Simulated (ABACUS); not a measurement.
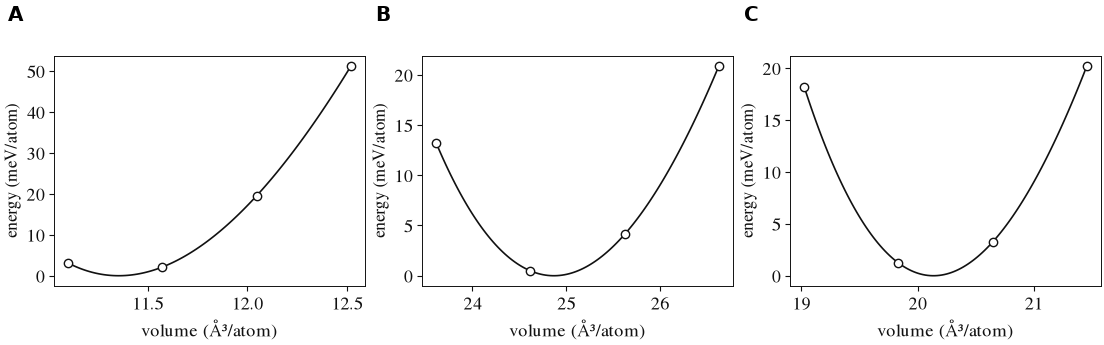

Each panel shows the energy against volume for one of these solids: CdS, P6_3mc (No. 186); Cu, Fm-3m (No. 225); GaP, F-43m (No. 216).

Computed with ABACUS 3.10.1: DFT in plane waves or numerical atomic orbitals with pseudopotentials, no spin polarisation; energies at scaled volumes of the given cell, shape and fractions fixed, counted from the fit's minimum, third-order Birch-Murnaghan fit. Level: PBEsol.

**Match the panels to the solids.**

A is Cu (energy from 2.13 meV/atom to 51.15 meV/atom, V0 11.36 Å³/atom, B0 167 GPa); B is CdS (energy from 0.49 meV/atom to 20.84 meV/atom, V0 24.87 Å³/atom, B0 60.8 GPa); C is GaP (energy from 1.23 meV/atom to 20.17 meV/atom, V0 20.14 Å³/atom, B0 85 GPa).

For CdS, limits of the calculation: shape and atomic fractions are frozen while scaling, which makes layered, chain and framework solids too stiff.

Time and hardware: 13 of the runs behind this (PBEsol equation of state) needed 5.4 s to 2.9 min of wall time each (median 29 s), on 4 MPI ranks of various Intel Xeon processors. Launch command of the longest: `OMP_NUM_THREADS=1 mpirun -np 4 abacus > log`. The hosts were shared with other jobs.
